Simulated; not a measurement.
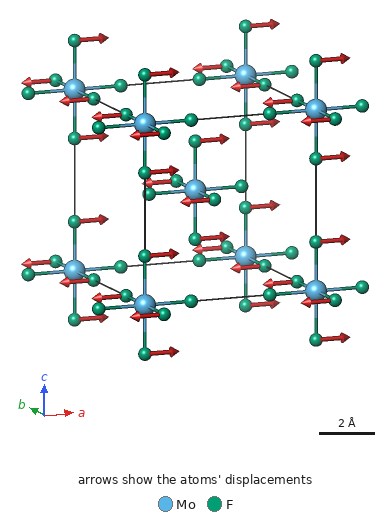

One vibrational mode of solid MoF6 at the zone centre. Displacements are drawn as red arrows; their common scale and sign are arbitrary. Style: ball-and-stick. Shown: the conventional cell (2 times the calculation's cell), slightly off an axis. Lengths and directions refer to the drawn axes.

Theory: DFT PBE, scalar-relativistic, plane waves, PAW. Set-up: plane-wave cutoff 420 eV; k-point mesh 6 × 6 × 6; occupations fixed; no spin polarisation.

Frequencies are those without the non-analytic (LO–TO) term.

Question: What mode is this, and where does it lie in the spectrum?

Answer: This is the T₂u mode (triply degenerate; one member of the set is drawn) at 121 cm⁻¹, optical level 2 of 7, counted from below (1 lower level is imaginary, so the structure is unstable), silent by symmetry (neither infrared- nor Raman-active). The Mo atoms stay at rest; atoms of one kind move against one another, with no net shift of their sublattice; the F–Mo bond lengths don't change to first order, so for these it is a bending, tilting or sliding motion.

The PBE phonon run behind this took 9 min on one thread of Intel Xeon at 2.7 GHz, with a peak memory of 1.5 GiB. The command was `dft run input.yaml --threads 1 --pin off --max-ram 2560MiB --backend cpu --events-out ev --progress --plain --runs-dir out`. The host was shared, and the program was a development build.
